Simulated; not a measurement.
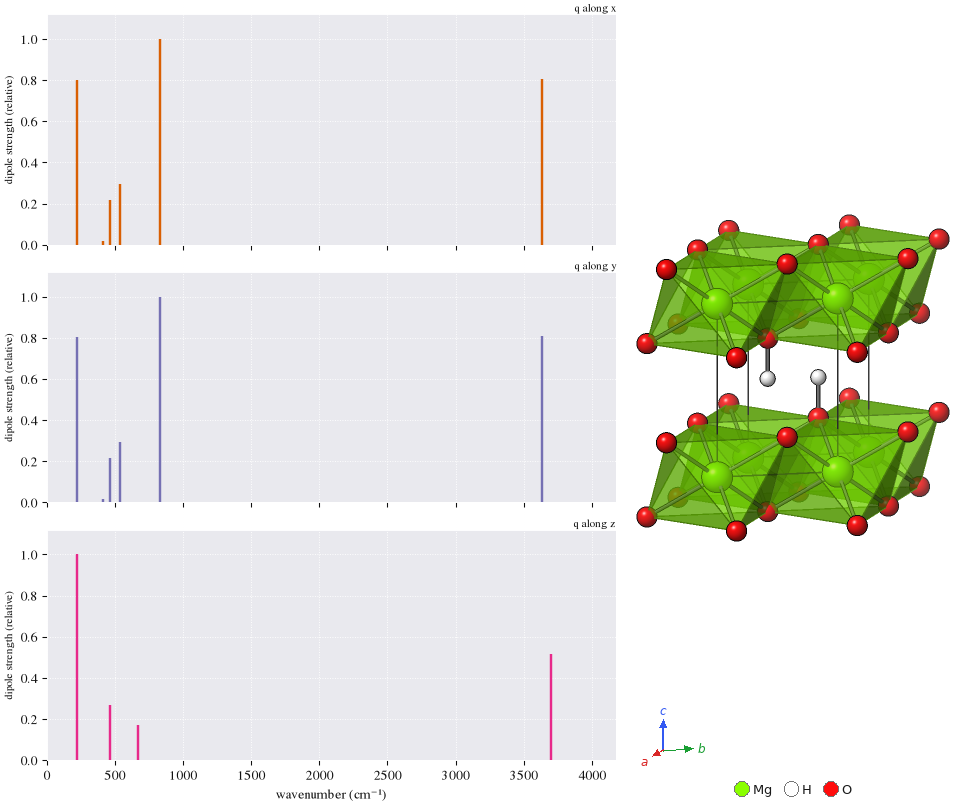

The figure shows the polar optical modes, transverse and longitudinal, for each direction of approach to the zone centre for MgH₂O₂, space group P-3m1 (No. 164). Each panel is scaled to its strongest line. The conventional cell is drawn beside the plot.

Starting cell:
```
Mg H O
1.0
     2.97866    0.00000    0.00000
    -1.48933    2.57960    0.00000
     0.00000    0.00000    4.17250
Mg H O
1 2 2
Direct
  0.00000 0.00000 0.00000
  0.33333 0.66667 0.48024
  0.66667 0.33333 0.51976
  0.33333 0.66667 0.24622
  0.66667 0.33333 0.75378
```

Computed with an electronic-structure code: optical phonons of an insulator on the approach to the zone centre along x, y and z with the field of polar modes, imaginary frequencies are negative; plane waves with PAW datasets. Level: LDA, no spin polarisation.

- wave cutoff: 420 eV
- k mesh: 9×9×6
- occupations: fixed
- pressure: 15 GPa

Q: Where do the polar lines stronger than 2 % of the strongest lie for each direction?

A: Along x the polar lines lie at 223.8, 464.4, 535.6, 830.0, 3635.4 cm⁻¹; along y the polar lines lie at 223.8, 464.4, 535.6, 830.0, 3635.4 cm⁻¹; along z the polar lines lie at 223.8, 464.4, 673.7, 3701.2 cm⁻¹.

Keep in mind: odd k mesh can miss points on the zone edge.

The computed values:

| at | frequency (cm⁻¹) | degeneracy | dipole strength ((D/Å)²/amu) |
| --- | --- | --- | --- |
| x | 223.8 | 1 | 20.2 |
| x | 360.9 | 2 | 0 |
| x | 414.4 | 1 | 0.446 |
| x | 464.4 | 1 | 5.42 |
| x | 535.6 | 1 | 7.4 |
| x | 560.3 | 1 | 0 |
| x | 830.0 | 1 | 25.2 |
| x | 1036.2 | 2 | 0 |
| x | 3520.1 | 1 | 0 |
| x | 3635.4 | 1 | 20.4 |
| y | 223.8 | 1 | 20.2 |
| y | 360.9 | 2 | 0 |
| y | 414.4 | 1 | 0.446 |
| y | 464.4 | 1 | 5.42 |
| y | 535.6 | 1 | 7.4 |
| y | 560.3 | 1 | 0 |
| y | 830.0 | 1 | 25.2 |
| y | 1036.2 | 2 | 0 |
| y | 3520.1 | 1 | 0 |
| y | 3635.4 | 1 | 20.4 |
| z | 223.8 | 2 | 40.5 |
| z | 360.9 | 2 | 0 |
| z | 464.4 | 2 | 10.8 |
| z | 560.3 | 1 | 0 |
| z | 673.7 | 1 | 6.87 |
| z | 1036.2 | 2 | 0 |
| z | 3520.1 | 1 | 0 |
| z | 3701.2 | 1 | 20.9 |

The LDA phonon run behind this needed 1.7 min of wall time on one thread of Arm Neoverse N1. Launch command: `dft run input.yaml --threads 1 --pin off --max-ram 1228MiB --backend cpu --events-out ev --progress --plain --runs-dir out`. The host was shared with other jobs. The program was a development build.
